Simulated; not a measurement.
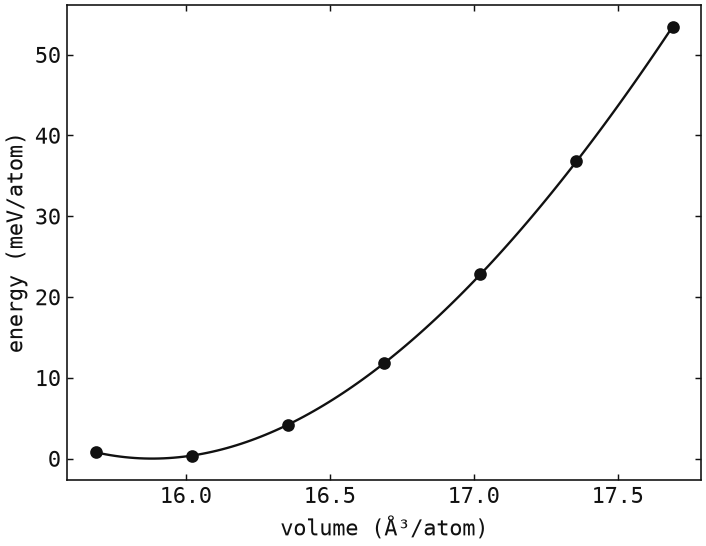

The figure shows the energy against volume for ZnO, space group P6_3/mmc (No. 194).

Cell as given: a = 3.288 Å, b = 3.288 Å, c = 7.130 Å, α = 90.00°, β = 90.00°, γ = 120.00°; 4 atoms.

Computed with an electronic-structure code: all-electron LAPW DFT, no spin polarisation; energies at scaled volumes of the given cell, shape and fractions fixed, counted from the fit's minimum, third-order Birch-Murnaghan fit. Level: PBEsol.

k mesh 9×9×4; occupations Fermi–Dirac; smearing width 0.05 eV; potentials all electron LAPW, scalar relativistic; program settings basis error eV/atom 0.002.

Q: What equilibrium volume and bulk modulus follow from the curve?

A: A third-order Birch–Murnaghan fit gives V0 = 15.88 Å³/atom, B0 = 101 GPa and B′ = 4.4.

Caveats: shape and atomic fractions are frozen while scaling, which makes layered, chain and framework solids too stiff.

The PBEsol equation of state behind this (4 atoms in its input) took 2.3 min (wall time) on 2 threads of Arm Neoverse V2. The host was shared, and the program was a development build.
